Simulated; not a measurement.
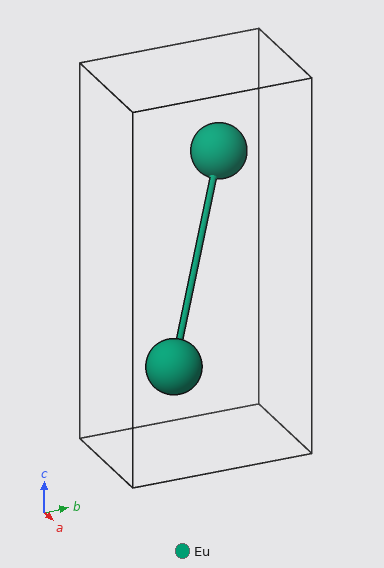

The figure gives a ball-and-stick picture of the atoms, viewed slightly off an axis. The parallelepiped is the unit cell. Cell: a = 3.994 Å, b = 4.012 Å, c = 6.341 Å, α = 90.00°, β = 90.00°, γ = 119.85°.

The element is europium. Strictly the space group is Cmcm (No. 63, within 0.01 Å). It is a distorted form of a primitive hexagonal structure, space group P6_3/mmc (No. 194) within 0.25 Å: hexagonal close-packed (Mg type). The cell holds two atoms. Eu bonds to twelve Eu in an anticuboctahedral arrangement at about 3.9 to 4.0 Å. The bonds build a three-dimensional framework.

Starting structure: a structure listed in the Materials Project. Earlier steps of the study may have refined or changed the cell and positions. It was the input of a calculation with the program.

Timing: the run behind this (2 atoms in its input) took 97 s of wall time on one thread of Arm Neoverse V1, with a peak memory of 0.72 GiB. The host was shared with other jobs. The program was a development build.
